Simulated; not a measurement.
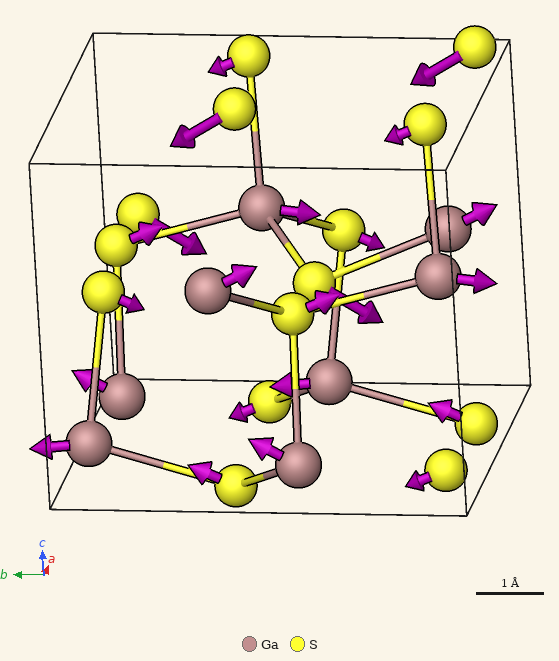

The lowest optical mode of crystalline Ga$_{2}$S$_{3}$, space group Cc (No. 9), at the zone centre. The purple arrows give the relative displacements of the atoms. A ball-and-stick model of the conventional cell (2 times the calculation's cell), seen from a free direction. Lengths and directions refer to the drawn axes.

These are results of DFT LDA, scalar-relativistic, plane waves, PAW, not measurements. Settings: plane-wave cutoff 420 eV; k-point mesh 6 × 6 × 6; occupations fixed; no spin polarisation.

Frequencies are those without the non-analytic (LO–TO) term.

### Is this crystal at a minimum with respect to the drawn distortion?

Yes: this softest mode has a real frequency, and so have all others here. That speaks for this wave vector alone: the rest of the zone isn't judged here. This is the A′ mode at 68 cm⁻¹, the lowest optical level, infrared- and Raman-active by symmetry. It mainly bends the Ga–S bonds; the kinetic energy is shared as Ga 52 %, S 48 %. Its infrared intensity is 0.51 (D/Å)²/amu.

Time and hardware: the LDA phonon run behind this took 35 min of wall time on 2 threads of Arm Neoverse V2, with a peak memory of 4.9 GiB. The command was `dft run input.yaml --threads 2 --pin off --max-ram 6144MiB --backend cpu --events-out ev --progress --plain --runs-dir out`. The host was shared, and the program was a development build.
